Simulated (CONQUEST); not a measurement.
# AgO: geometry relaxation (part 1 of 3)

- system: AgO (4 atoms in the cell)
- method: Kohn-Sham DFT of a periodic cell, PBE with D2, PseudoDojo NC PBE, no spin polarisation (CONQUEST 1.3)

The structure derives from an entry of the Crystallography Open Database. It belongs to a series of runs on one base structure; here: atoms moved at random by about 0.02 A.

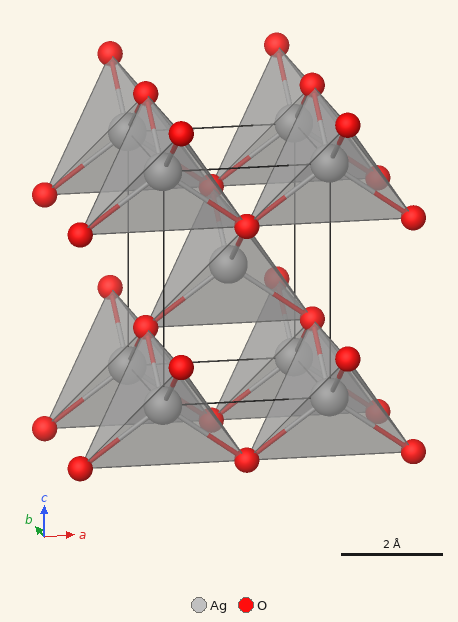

The structure as given in the input (polyhedral view of the cell of the calculation, seen slightly off an axis; polyhedra are completed across the faces of the cell).

Summary:

- outcome: converged
- space group (tolerance 0.01 Å): Cm (8) → Imm2 (44)
- electrons treated: 50
- free energy: −9330.9766 eV
- Fermi energy: −5.407 eV
- gap on the k-point mesh: none (metallic)
- pressure: 1.03 GPa
- final volume: 60.76 Å³
- largest force (length of the vector) at the end: 0.010 eV/Å
- final cell: a = 3.497 Å, b = 3.509 Å, c = 4.952 Å, α = 90.00°, β = 90.00°, γ = 90.00°
- hardware: 1 thread of Intel Xeon (Granite Rapids), 96 GiB of memory available, shared host
- wall time: 3.6 min
- peak memory: 0.4 GiB

Points of doubt noted for this run: small atomic basis.

Input file:
```
IO.Title AgO
IO.Coordinates coords.dat
IO.FractionalAtomicCoords T
IO.Iprint 2
IO.Iprint_init 1
General.NumberOfSpecies 2
General.PseudopotentialType hamann
General.DFT_D2 T
AtomMove.TypeOfRun cg
Grid.GridCutoff 100
DM.SolutionMethod diagon
Diag.MPMesh T
Diag.GammaCentred T
Diag.MPMeshX 5
Diag.MPMeshY 5
Diag.MPMeshZ 3
Diag.kT 0.00367493
minE.SCTolerance 1e-7
SC.MaxIters 100
IO.AtomChargeOutput T
AtomMove.NumSteps 25
AtomMove.WriteExtXYZ T
AtomMove.OutputFreq 1
AtomMove.WriteXSF F
IO.Iprint_SC 1
IO.Iprint_DM 1
AtomMove.MaxForceTol 1e-3
AtomMove.OptCell T
AtomMove.OptCellMethod 3
AtomMove.StressTolerance 0.2
AtomMove.CGLineMin safe
AtomMove.TargetPressure 1
%block ChemicalSpeciesLabel
1 107.870 Ag
2 16.000 O
%endblock
```

Launch command:
```bash
OMP_NUM_THREADS=1 Conquest
```

The program's output:
```
Simulation cell dimensions:     6.4353 a0 x     6.4353 a0 x     9.1009 a0

      Atomic coordinates (a0)
         Atom         X         Y         Z  Species
            1    3.1855    3.2462    4.5484        1
            2    6.4031    0.0286    9.0989        1
            3    3.2023    6.4275    6.8143        2
            4    6.4200    3.2098    2.2639        2

         Monkhorst-Pack mesh:   5 x   5 x   3 gamma-centred
        This calculation includes non-local pseudopotentials,
         with a maximum core radius of      7.33347369

    Job title: AgO
    Job to be run: Combined CG atomic and cell relaxation

    Ground state search:
      Support functions represented with PAO basis
      1:1 PAO to SF mapping
      Non-spin-polarised electrons
      Solving for the K matrix using diagonalisation
      Using Fermi-Dirac smearing

    Integration grid size:     32 x   32 x   48

    Integration grid spacing:  0.201 a0 x 0.201 a0 x 0.190 a0

    Number of species:  2
    --------------------------------------------------------
    |   #  mass (au)  Charge (e)  SF Rad (a0)  NSF  Label  |
    --------------------------------------------------------
    |   1    107.870      19.000        7.642   16  Ag     |
    |   2     16.000       6.000        5.229    8  O      |
    --------------------------------------------------------
          SCF tolerance:                 0.00000010
          SCF iterations:               100

    The functional used will be GGA PBE96

    Minimum blocs/proc is      768. Maximum blocs/proc is      768
    set_atom_dens: In set_atomic_density, electrons :      50.000000000000

    Screened ion int: energy:    -283.699645915552 Ha

    full_cg_run: starting relaxation with safemin line minimisation
    full_cg_run: tolerance:   0.0010Ha/a0 maximum steps:   25
          Harris-Foulkes Energy            :      -343.026915915181860 Ha
          Free Energy (E-TS)               :      -343.033736206601702 Ha
          Harris-Foulkes Energy            :      -343.004152872872169 Ha
          Free Energy (E-TS)               :      -343.007505985338810 Ha
          Harris-Foulkes Energy            :      -342.895415081704130 Ha
          Free Energy (E-TS)               :      -342.899762665607625 Ha
          Harris-Foulkes Energy            :      -342.894258416392688 Ha
          Free Energy (E-TS)               :      -342.898720844667139 Ha
          Harris-Foulkes Energy            :      -342.894203059900292 Ha
          Free Energy (E-TS)               :      -342.898683273476820 Ha
          Harris-Foulkes Energy            :      -342.894201253326401 Ha
          Free Energy (E-TS)               :      -342.898679817138486 Ha
          Harris-Foulkes Energy            :      -342.894202432769589 Ha
          Free Energy (E-TS)               :      -342.898679896282488 Ha
          Harris-Foulkes Energy            :      -342.894202123825210 Ha
          Free Energy (E-TS)               :      -342.898679847298524 Ha
          Harris-Foulkes Energy            :      -342.894202209775358 Ha
          Free Energy (E-TS)               :      -342.898679920744883 Ha
      PulayMixSC: Reached SCF tolerance of  0.42956E-07 after      9 iterations
      | Number of electrons      =        50.000016
      | GS Energy as E-(1/2)TS   =      -342.896441065260092 Ha
      | Free Energy as E-TS      =      -342.898679920744883 Ha
      |* Harris-Foulkes energy   =      -342.894202209775358 Ha
      |* DFT total energy        =      -342.894202209775813 Ha

      force: Forces on atoms (Ha/a0)
      force:  Atom   X              Y              Z
      force:     1   0.0019329764  -0.0034338191  -0.0008284224
      force:     2   0.0019329764  -0.0034338191  -0.0008284232
      force:     3  -0.0010435213   0.0029146059   0.0002959442
      force:     4  -0.0010435213   0.0029146059   0.0002959442

      force: Maximum force :        0.00343382(Ha/a0) on atom         2 in y direction
      force: Force Residual:        0.00359759 Ha/a0
      force: Total stress:        -14.57884939   -15.43092781   -14.89013564 GPa
      force: Average pressure:     14.96663761 GPa

      get_E_and_F: Change in energy during last step of electronic optimisation: -0.85950E-07

    GeomOpt - Iter:    0 MaxF:   0.00343382 Ha/a0 H:    -342.88139164 Ha MaxS:  14.43092781 GPa

      safemin_full: seeking bracketing triplet of points

          Harris-Foulkes Energy            :      -342.905621723547654 Ha
          Free Energy (E-TS)               :      -342.910308115375756 Ha
          Harris-Foulkes Energy            :      -342.905379083075218 Ha
          Free Energy (E-TS)               :      -342.910769658552738 Ha
          Harris-Foulkes Energy            :      -342.901834050773459 Ha
          Free Energy (E-TS)               :      -342.906842527127310 Ha
          Harris-Foulkes Energy            :      -342.901819377731101 Ha
          Free Energy (E-TS)               :      -342.906835860025694 Ha
          Harris-Foulkes Energy            :      -342.901824618300452 Ha
          Free Energy (E-TS)               :      -342.906835172898866 Ha
          Harris-Foulkes Energy            :      -342.901824081730808 Ha
          Free Energy (E-TS)               :      -342.906834728726039 Ha
          Harris-Foulkes Energy            :      -342.901823885299905 Ha
          Free Energy (E-TS)               :      -342.906834589842560 Ha
          Harris-Foulkes Energy            :      -342.901823790834612 Ha
          Free Energy (E-TS)               :      -342.906834476175050 Ha
          Harris-Foulkes Energy            :      -342.901824296771849 Ha
          Free Energy (E-TS)               :      -342.906834980635949 Ha
      PulayMixSC: Reached SCF tolerance of  0.23868E-07 after      9 iterations
      | Number of electrons      =        50.000017
      | GS Energy as E-(1/2)TS   =      -342.904329638703871 Ha
      | Free Energy as E-TS      =      -342.906834980635949 Ha
      |* Harris-Foulkes energy   =      -342.901824296771849 Ha
      |* DFT total energy        =      -342.901824296777420 Ha
      get_E_and_F: Change in energy during last step of electronic optimisation: -0.50594E-06
          Harris-Foulkes Energy            :      -342.893626483178025 Ha
          Free Energy (E-TS)               :      -342.899115546741086 Ha
          Harris-Foulkes Energy            :      -342.894066385001395 Ha
          Free Energy (E-TS)               :      -342.900210221463510 Ha
          Harris-Foulkes Energy            :      -342.890633265495865 Ha
          Free Energy (E-TS)               :      -342.896388793272308 Ha
          Harris-Foulkes Energy            :      -342.890623503404868 Ha
          Free Energy (E-TS)               :      -342.896384886036628 Ha
          Harris-Foulkes Energy            :      -342.890628644341632 Ha
          Free Energy (E-TS)               :      -342.896383740046645 Ha
          Harris-Foulkes Energy            :      -342.890628419954112 Ha
          Free Energy (E-TS)               :      -342.896383478496944 Ha
          Harris-Foulkes Energy            :      -342.890627758951211 Ha
          Free Energy (E-TS)               :      -342.896383098103399 Ha
          Harris-Foulkes Energy            :      -342.890627402990219 Ha
          Free Energy (E-TS)               :      -342.896382694362160 Ha
          Harris-Foulkes Energy            :      -342.890627943891616 Ha
          Free Energy (E-TS)               :      -342.896383232089306 Ha
          Harris-Foulkes Energy            :      -342.890627789357495 Ha
          Free Energy (E-TS)               :      -342.896383117263497 Ha
      PulayMixSC: Reached SCF tolerance of  0.87272E-07 after     10 iterations
      | Number of electrons      =        50.000021
      | GS Energy as E-(1/2)TS   =      -342.893505453310468 Ha
      | Free Energy as E-TS      =      -342.896383117263497 Ha
      |* Harris-Foulkes energy   =      -342.890627789357495 Ha
      |* DFT total energy        =      -342.890627789236703 Ha
      get_E_and_F: Change in energy during last step of electronic optimisation:  0.15453E-06

      safemin_full: Interpolating minimum

          Harris-Foulkes Energy            :      -342.904604951890747 Ha
          Free Energy (E-TS)               :      -342.909820054790032 Ha
          Harris-Foulkes Energy            :      -342.905510349934673 Ha
          Free Energy (E-TS)               :      -342.910112826993441 Ha
          Harris-Foulkes Energy            :      -342.902143352736175 Ha
          Free Energy (E-TS)               :      -342.907047866391167 Ha
          Harris-Foulkes Energy            :      -342.902140854071206 Ha
          Free Energy (E-TS)               :      -342.907041112957131 Ha
          Harris-Foulkes Energy            :      -342.902138093814472 Ha
          Free Energy (E-TS)               :      -342.907042037483450 Ha
          Harris-Foulkes Energy            :      -342.902135690751663 Ha
          Free Energy (E-TS)               :      -342.907040024315734 Ha
          Harris-Foulkes Energy            :      -342.902135669035999 Ha
          Free Energy (E-TS)               :      -342.907039959242582 Ha
          Harris-Foulkes Energy            :      -342.902136022809657 Ha
          Free Energy (E-TS)               :      -342.907040035500074 Ha
          Harris-Foulkes Energy            :      -342.902135899898269 Ha
          Free Energy (E-TS)               :      -342.907040149190209 Ha
          Harris-Foulkes Energy            :      -342.902135795834056 Ha
          Free Energy (E-TS)               :      -342.907039989268014 Ha
      PulayMixSC: Reached SCF tolerance of  0.71189E-07 after     10 iterations
      | Number of electrons      =        50.000017
      | GS Energy as E-(1/2)TS   =      -342.904587892551035 Ha
      | Free Energy as E-TS      =      -342.907039989268014 Ha
      |* Harris-Foulkes energy   =      -342.902135795834056 Ha
      |* DFT total energy        =      -342.902135795815639 Ha

      force: Forces on atoms (Ha/a0)
      force:  Atom   X              Y              Z
      force:     1   0.0002149620   0.0002684127   0.0007373796
      force:     2   0.0002149604   0.0002684135   0.0007376064
      force:     3   0.0012992139  -0.0010341709  -0.0006521236
      force:     4   0.0012992118  -0.0010341742  -0.0006518975

      force: Maximum force :        0.00129921(Ha/a0) on atom         3 in x direction
      force: Force Residual:        0.00138649 Ha/a0
      force: Total stress:         -0.81633813    -0.34718493    -0.60087279 GPa
      force: Average pressure:      0.58813195 GPa

      get_E_and_F: Change in energy during last step of electronic optimisation:  0.10406E-06

      safemin_full: exit after    3 iterations with enthalpy     -342.8881531477 Ha

      Simulation cell dimensions:     6.6206 a0 x     6.6322 a0 x     9.3689 a0

      Atomic coordinates (a0)
         Atom         X         Y         Z  Species
            1    3.2908    3.3213    4.6707        1
            2    6.6011    0.0052    9.3551        1
            3    3.2872    0.0125    7.0192        2
            4    6.5975    3.3286    2.3347        2

    GeomOpt - Iter:    1 MaxF:   0.00129921 Ha/a0 H:    -342.88815315 Ha MaxS:   0.65281507 GPa/
    Force Residual:              0.00138649 Ha/a0
    Maximum force:               0.00129921 Ha/a0
    Force tolerance:             0.00100000 Ha/a0
    Maximum stress:              0.65281507 GPa
    Stress tolerance:            0.20000000 GPa
    Change in stress:           13.09726941 GPa
    Enthalpy change:            -0.00676151 Ha
    Enthalpy tolerance:          0.00001000 Ha

      safemin_full: seeking bracketing triplet of points

          Harris-Foulkes Energy            :      -342.902162301758835 Ha
          Free Energy (E-TS)               :      -342.907061319994114 Ha
          Harris-Foulkes Energy            :      -342.902167882377796 Ha
          Free Energy (E-TS)               :      -342.907056931927173 Ha
          Harris-Foulkes Energy            :      -342.902158060072111 Ha
          Free Energy (E-TS)               :      -342.907056059843967 Ha
          Harris-Foulkes Energy            :      -342.902161685624662 Ha
          Free Energy (E-TS)               :      -342.907055570952991 Ha
          Harris-Foulkes Energy            :      -342.902161961873105 Ha
          Free Energy (E-TS)               :      -342.907055855719761 Ha
          Harris-Foulkes Energy            :      -342.902162018270189 Ha
          Free Energy (E-TS)               :      -342.907056036209156 Ha
          Harris-Foulkes Energy            :      -342.902161961205081 Ha
          Free Energy (E-TS)               :      -342.907055959025683 Ha
          Harris-Foulkes Energy            :      -342.902161734924277 Ha
          Free Energy (E-TS)               :      -342.907055731210903 Ha
      PulayMixSC: Reached SCF tolerance of  0.25537E-07 after      8 iterations
      | Number of electrons      =        50.000017
      | GS Energy as E-(1/2)TS   =      -342.904608733067619 Ha
      | Free Energy as E-TS      =      -342.907055731210903 Ha
      |* Harris-Foulkes energy   =      -342.902161734924277 Ha
      |* DFT total energy        =      -342.902161734923538 Ha
      get_E_and_F: Change in energy during last step of electronic optimisation:  0.22628E-06
          Harris-Foulkes Energy            :      -342.902138845789580 Ha
          Free Energy (E-TS)               :      -342.907029354554652 Ha
          Harris-Foulkes Energy            :      -342.902145101883605 Ha
          Free Energy (E-TS)               :      -342.907024931589262 Ha
          Harris-Foulkes Energy            :      -342.902135294307186 Ha
          Free Energy (E-TS)               :      -342.907024162525147 Ha
          Harris-Foulkes Energy            :      -342.902138545611081 Ha
          Free Energy (E-TS)               :      -342.907023302733876 Ha
          Harris-Foulkes Energy            :      -342.902139058244813 Ha
          Free Energy (E-TS)               :      -342.907023909657198 Ha
          Harris-Foulkes Energy            :      -342.902138853167344 Ha
          Free Energy (E-TS)               :      -342.907023752946714 Ha
          Harris-Foulkes Energy            :      -342.902138370491571 Ha
          Free Energy (E-TS)               :      -342.907023254015996 Ha
          Harris-Foulkes Energy            :      -342.902138618198194 Ha
          Free Energy (E-TS)               :      -342.907023495091607 Ha
      PulayMixSC: Reached SCF tolerance of  0.25020E-07 after      8 iterations
      | Number of electrons      =        50.000016
      | GS Energy as E-(1/2)TS   =      -342.904581056644872 Ha
      | Free Energy as E-TS      =      -342.907023495091607 Ha
      |* Harris-Foulkes energy   =      -342.902138618198194 Ha
      |* DFT total energy        =      -342.902138618198080 Ha
      get_E_and_F: Change in energy during last step of electronic optimisation: -0.24771E-06
          Harris-Foulkes Energy            :      -342.901954483876352 Ha
          Free Energy (E-TS)               :      -342.906836929557528 Ha
          Harris-Foulkes Energy            :      -342.901961123108435 Ha
          Free Energy (E-TS)               :      -342.906820318598250 Ha
          Harris-Foulkes Energy            :      -342.901939481932686 Ha
          Free Energy (E-TS)               :      -342.906816754591205 Ha
          Harris-Foulkes Energy            :      -342.901945576460093 Ha
          Free Energy (E-TS)               :      -342.906814611736934 Ha
          Harris-Foulkes Energy            :      -342.901945333530591 Ha
          Free Energy (E-TS)               :      -342.906814582787661 Ha
          Harris-Foulkes Energy            :      -342.901944792451786 Ha
          Free Energy (E-TS)               :      -342.906814131203589 Ha
          Harris-Foulkes Energy            :      -342.901945139895247 Ha
          Free Energy (E-TS)               :      -342.906814432737519 Ha
          Harris-Foulkes Energy            :      -342.901944943164665 Ha
          Free Energy (E-TS)               :      -342.906814233099908 Ha
      PulayMixSC: Reached SCF tolerance of  0.64447E-07 after      8 iterations
      | Number of electrons      =        50.000018
      | GS Energy as E-(1/2)TS   =      -342.904379588132315 Ha
      | Free Energy as E-TS      =      -342.906814233099908 Ha
      |* Harris-Foulkes energy   =      -342.901944943164665 Ha
      |* DFT total energy        =      -342.901944943125670 Ha
      get_E_and_F: Change in energy during last step of electronic optimisation:  0.19673E-06

      safemin_full: Interpolating minimum
```
